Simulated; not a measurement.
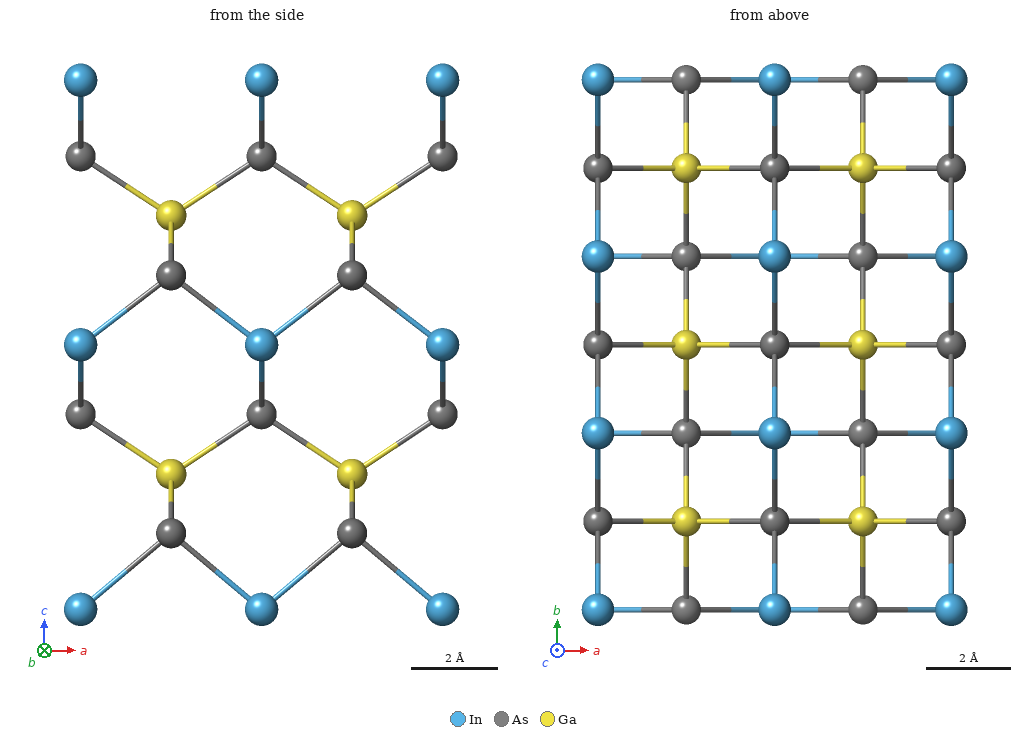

A ball-and-stick picture of a periodic slab, seen from the side and from above. The surface normal points up in side views; the vacuum is left out. 2×3 cells are drawn in the plane, with atoms at the edges repeated.

The cell holds 3 In, 2 Ga, 4 As. The slab was cut from bulk InGaAs2 (P-4m2).

Question: Are the two faces alike, and what ends them?

Answer: The top face ends in In, the bottom face in In. The two faces are alike.

Question: Read the thickness off the scale bar.

Answer: About 12 Å from the lowest to the highest atom.

Question: What is the order of the atomic planes, starting from the top?

Answer: Nine planes: In / As / Ga / As / In / As / Ga / As / In.

Question: Index the surface.

Answer: (0 0 1).

The starting point was a structure based on an entry of the Materials Project, from which, or from its relaxed cell, a slab was cut. The atoms were relaxed in a fixed cell with the program, DFT PBE, scalar-relativistic, plane waves, PAW.

The PBE relaxation behind this (9 atoms in its input) took 3.9 min of wall time on one thread of Intel Xeon Platinum 8488C (Sapphire Rapids), with a peak memory of 1.1 GiB. The host was shared with other jobs. The program was a development build.
